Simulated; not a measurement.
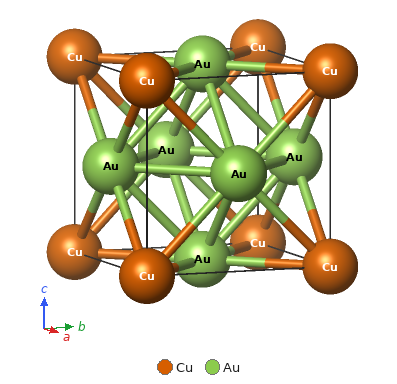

Structure drawing (ball-and-stick), viewed slightly off an axis. The conventional unit cell is drawn as a box. Cell: a = 3.97 Å, b = 3.97 Å, c = 3.97 Å, α = 90.00°, β = 90.00°, γ = 90.00°.

The starting point was a structure as deposited in the Crystallography Open Database. Earlier steps of the study, as a rule a relaxation of our own, may have changed the cell and positions, so they can lie some per cent off the listed ones. It went into a calculation with the program.

> What structure is drawn here?

The structure is one of CuAu$_{3}$. Its lattice is primitive cubic, its space group Pm-3m (No. 221). It belongs to the family called Cu₃Au (L1₂) type. With Z = 1, the cell contains 1 Cu, 3 Au. Around each Cu lie twelve Au in a cuboctahedral arrangement at about 2.8 Å. The neighbours of Au are eight Au and four Cu in a cuboctahedral arrangement (about 2.8 Å to Au, 2.8 Å to Cu). The bonds build a three-dimensional framework.

The calculation used DFT PBEsol, scalar-relativistic, plane waves, PAW, with plane waves up to 420 eV, a 10×10×10 k-point mesh, Gaussian smearing of 0.1 eV, no spin polarisation.

> Metal or not?

No gap: in this calculation bands cross the Fermi level.

> How charged are the atoms, by the Bader scheme?

Cu +0.39 e; Au -0.13 e.

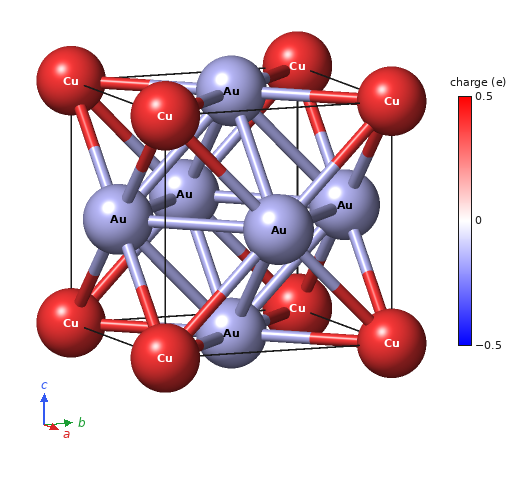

The atoms coloured by those charges. The run's cell of 4 atoms is drawn.

> Does this geometry sit at a stationary point of the energy?

Yes. All forces vanish to within 0.01 eV/Å. The pressure is 0.0 GPa, close to zero.

Cost: the PBEsol single point behind this (4 atoms in its input) took 48 s (wall time) on one thread of Arm Neoverse V2, with a peak memory of 0.47 GiB. Command: `dft run input.yaml --threads 1 --pin off --max-ram 2560MiB --backend cpu --events-out ev --progress --plain --runs-dir out`. The host was shared with other jobs. The program was a development build.
